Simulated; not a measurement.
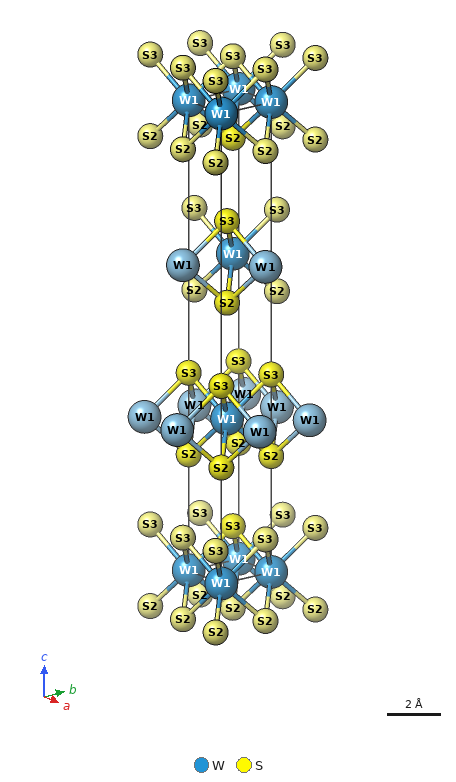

Figure 1. The structure (ball-and-stick view of the cell 3 times as large as that of the calculation, set on its symmetry axes, seen slightly off an axis; neighbours outside the cell are drawn fainter; atoms are numbered from 1 in the order of the input). Near neighbours in the crystal (not all of them lie inside the picture): W has 6 S at 2.41 Å; S has 3 W at 2.41 Å.

**WS2: a changed input and its effect**

System: WS2 (R3m, 3 atoms in the cell).
Method of run 1: DFT PBE+D3(BJ), scalar-relativistic, plane waves, PAW, no spin polarisation.

The structure derives from an entry of the Crystallography Open Database. Text and figures count atoms from 1; the logs count them from 0 in places.

Input file, run 1:
```yaml
crystal:
  lattice:
    - [1.5786015672, 0.9114060398, 6.0393060278]
    - [-1.5786015672, 0.9114060398, 6.0393060278]
    - [0.0, -1.8228120795, 6.0393060278]
  atoms:
    - { symbol: W, position: [0.9993445368, 0.9993445368, 0.9993445368] }
    - { symbol: S, position: [0.7527776226, 0.7527776226, 0.7527776226] }
    - { symbol: S, position: [0.5791778407, 0.5791778407, 0.5791778407] }
basis:
  ecutwfc: 420
kpoints:
  mp_grid: { grid: [12, 12, 12] }
hamiltonian:
  xc: pbe
  dispersion: d3bj
scf:
  occupations: { method: gaussian, width: 0.05 }
output:
  forces: true
  stress: true
  eigenvalues: true
  write_density: true
  write_potential: true
  elf: true
  volumetric_format: npy
```

Command:
```bash
dft run input.yaml --threads 1 --pin off --max-ram 2560MiB --backend cpu --events-out ev --progress --plain --runs-dir out
```

Hardware: 1 thread of Arm Neoverse V2, 24 GiB of memory available, shared host.

Output, shortened to warnings, some set-up lines, iterations and results (run 1):
```
Basis set: ecut = 420 eV, 999 PW (Γ), FFT grids on a1−a2, a2, −a2+a3, exchange–correlation on 48×90×48 points (8 copies of the dense FFT grid, shifted against one another)
Symmetry: 6 space group operations
k-points: 189 of 1728 (time reversal used)
Initial density: superposition of atomic densities (neutral atoms: chi_scale 0, normalization atom), corrected by the library's trained network
[...]
SCF iter   1: F=—  HF=-12192.653454 eV  |F-HF|=—  |Δ(HF+E_count)|=         —  Δρ=5.16e-3  dr2=5.35e-3  ethr=1.77e-3  ⟨swp⟩=5.8  Hψ=18370  notcnv=0
SCF iter   2: F=—  HF=-12192.656714 eV  |F-HF|=—  |Δ(HF+E_count)|=   3.26e-3  Δρ=2.66e-3  dr2=1.72e-3  ethr=2.06e-5  ⟨swp⟩=2.2  Hψ=6032  notcnv=0
SCF iter   3: F=—  HF=-12192.658736 eV  |F-HF|=—  |Δ(HF+E_count)|=   2.02e-3  Δρ=7.17e-4  dr2=6.22e-4  ethr=6.62e-6  ⟨swp⟩=2.0  Hψ=4536  notcnv=0
SCF iter   4: F=—  HF=-12192.658680 eV  |F-HF|=—  |Δ(HF+E_count)|=   5.67e-5  Δρ=1.41e-4  dr2=1.53e-5  ethr=2.39e-6  ⟨swp⟩=2.0  Hψ=4530  notcnv=0
SCF iter   5: F=—  HF=-12192.658682 eV  |F-HF|=—  |Δ(HF+E_count)|=   2.77e-6  Δρ=2.34e-5  dr2=6.83e-7  ethr=5.90e-8  ⟨swp⟩=2.0  Hψ=4645  notcnv=0
SCF iter   6: F=-12192.658682 eV  HF=-12192.658682 eV  |F-HF|=7.69e-9  |Δ(HF+E_count)|=   3.78e-8  Δρ=5.87e-6  dr2=2.83e-8  ethr=3.85e-10  ⟨swp⟩=11.8  Hψ=25762  notcnv=0
SCF 1 converged in 6 iterations: F = -12192.658682 eV  dr2 = 2.83e-8
SCF converged after 6 iterations
Free energy (F): -12192.658682 eV
Harris-Foulkes:  -12192.658682 eV  (|F-HF|=7.69e-9)
Internal energy: -12192.658682 eV  (E = F + TS)
E sigma→0 (E₀):  -12192.658682 eV
Fermi energy:    12.637467 eV
--- Per-component energies (eV) ---
  E_band       = -177.213120
  E_kinetic    = 667.339201
  E_local      = -1662.093334  (includes V_loc(G=0)·N_el)
  E_nonlocal   = 57.434058
  E_hartree    = 655.470855
  E_xc         = -462.631298
  E_vxc        = -415.691995  (∫ρ·V_xc dr)
  E_paw        = -9763.171140  (= ΣΔE_a)
  E_vpaw       = -135.137359  (= ΣTr[D̂ρ^β])
  E_aug_tail   = -0.000062  (compensation charges beyond the density's cutoff)
  E_ewald      = -1683.696276
  E_disp       = -1.310686  (pairwise vdW)
  E_smearing   = -0.000000  (= −TS)
  E_closure    = 0.000000  (closes the sum)
  Σ components = -12192.658682   (vs F -12192.658682, Δ=0.00e0)
--- Forces (eV/Å), atoms counted from 1 ---
  atom   1  W     -0.00000000     0.00000000     0.00093970
  atom   2  S      0.00000000    -0.00000000    -0.00007702
  atom   3  S     -0.00000000    -0.00000000    -0.00085905
  max |Σ_I F_I| component: 3.63e-6 eV/Å
--- Stress (GPa, compression-positive) ---
        0.026646       0.000000      -0.000000
        0.000000       0.026646      -0.000000
       -0.000000      -0.000000       0.025266
  P = ⅓ Tr σ = 0.0262 GPa (0.262 kbar)
```

For run 2 the input was changed thus:
```diff
-basis:
-  ecutwfc: 420
-  mp_grid: { grid: [12, 12, 12] }
+  mp_grid: { grid: [8, 8, 8] }
-  write_density: true
-  write_potential: true
-  elf: true
-  volumetric_format: npy
+accuracy: low
```

Predict how the results change.

The free energy of run 2 is 0.02 meV per atom higher, the joint effect of these numerical settings. The gap on the mesh goes from 0.91 to 1.06 eV. The number of SCF iterations is the same. The irreducible k-points go from 189 to 65. On the same kind of shared host run 2 took about 0.23 times as long.

Output, shortened to warnings, some set-up lines, iterations and results (run 2):
```
Basis set: ecut = 420 eV, 999 PW (Γ), FFT grids on a1−a3, a2−a3, a3, exchange–correlation on 48×48×90 points (8 copies of the dense FFT grid, shifted against one another)
Symmetry: 6 space group operations
k-points: 65 of 512 (time reversal used)
Initial density: superposition of atomic densities (neutral atoms: chi_scale 0, normalization atom), corrected by the library's trained network
[...]
SCF iter   1: F=—  HF=-12192.653386 eV  |F-HF|=—  |Δ(HF+E_count)|=         —  Δρ=5.15e-3  dr2=5.32e-3  ethr=1.77e-3  ⟨swp⟩=5.8  Hψ=6329  notcnv=0
SCF iter   2: F=—  HF=-12192.656653 eV  |F-HF|=—  |Δ(HF+E_count)|=   3.27e-3  Δρ=2.66e-3  dr2=1.72e-3  ethr=2.05e-5  ⟨swp⟩=2.1  Hψ=2060  notcnv=0
SCF iter   3: F=—  HF=-12192.658670 eV  |F-HF|=—  |Δ(HF+E_count)|=   2.02e-3  Δρ=7.22e-4  dr2=6.18e-4  ethr=6.62e-6  ⟨swp⟩=2.0  Hψ=1560  notcnv=0
SCF iter   4: F=—  HF=-12192.658618 eV  |F-HF|=—  |Δ(HF+E_count)|=   5.19e-5  Δρ=1.41e-4  dr2=1.56e-5  ethr=2.38e-6  ⟨swp⟩=2.0  Hψ=1559  notcnv=0
SCF iter   5: F=—  HF=-12192.658620 eV  |F-HF|=—  |Δ(HF+E_count)|=   1.44e-6  Δρ=2.34e-5  dr2=6.77e-7  ethr=5.98e-8  ⟨swp⟩=2.0  Hψ=1606  notcnv=0
SCF iter   6: F=-12192.658620 eV  HF=-12192.658620 eV  |F-HF|=7.34e-9  |Δ(HF+E_count)|=   4.35e-8  Δρ=5.92e-6  dr2=2.83e-8  ethr=3.85e-10  ⟨swp⟩=6.8  Hψ=5577  notcnv=0
SCF 1 converged in 6 iterations: F = -12192.658620 eV  dr2 = 2.83e-8
SCF converged after 6 iterations
Free energy (F): -12192.658620 eV
Harris-Foulkes:  -12192.658620 eV  (|F-HF|=7.34e-9)
Internal energy: -12192.658620 eV  (E = F + TS)
E sigma→0 (E₀):  -12192.658620 eV
Fermi energy:    12.710659 eV
--- Per-component energies (eV) ---
  E_band       = -177.215652
  E_kinetic    = 667.339339
  E_local      = -1662.090042  (includes V_loc(G=0)·N_el)
  E_nonlocal   = 57.433253
  E_hartree    = 655.468259
  E_xc         = -462.631439
  E_vxc        = -415.692148  (∫ρ·V_xc dr)
  E_paw        = -9763.170966  (= ΣΔE_a)
  E_vpaw       = -135.137171  (= ΣTr[D̂ρ^β])
  E_aug_tail   = -0.000062  (compensation charges beyond the density's cutoff)
  E_ewald      = -1683.696276
  E_disp       = -1.310686  (pairwise vdW)
  E_smearing   = -0.000000  (= −TS)
  E_closure    = 0.000000  (closes the sum)
  Σ components = -12192.658620   (vs F -12192.658620, Δ=0.00e0)
--- Forces (eV/Å), atoms counted from 1 ---
  atom   1  W     -0.00000000     0.00000000     0.00086966
  atom   2  S      0.00000000     0.00000000     0.00035467
  atom   3  S     -0.00000000    -0.00000000    -0.00122104
  max |Σ_I F_I| component: 3.29e-6 eV/Å
--- Stress (GPa, compression-positive) ---
        0.028005       0.000000      -0.000000
        0.000000       0.028005      -0.000000
       -0.000000      -0.000000       0.025072
  P = ⅓ Tr σ = 0.0270 GPa (0.270 kbar)
```

The two runs side by side:

| quantity | run 1 | run 2 |
| --- | --- | --- |
| outcome | converged | converged |
| free energy per atom (eV) | −4064.2196 | −4064.2195 |
| gap on the mesh (eV) | 0.91 | 1.06 |
| pressure (GPa) | 0.03 | 0.03 |
| largest force (eV/Å) | 0.001 | 0.001 |
| SCF iterations | 6 | 6 |
| irreducible k-points | 189 | 65 |
| plane waves at Γ | 999 | 999 |
| wall time (shared host) | 18 s | 4.2 s |

For both runs: Spin–orbit coupling is left out, which matters for W. For run 2: These settings are looser than, or depart from, a standard set-up, so the numbers are not reference values for this system. The input asks for low accuracy.
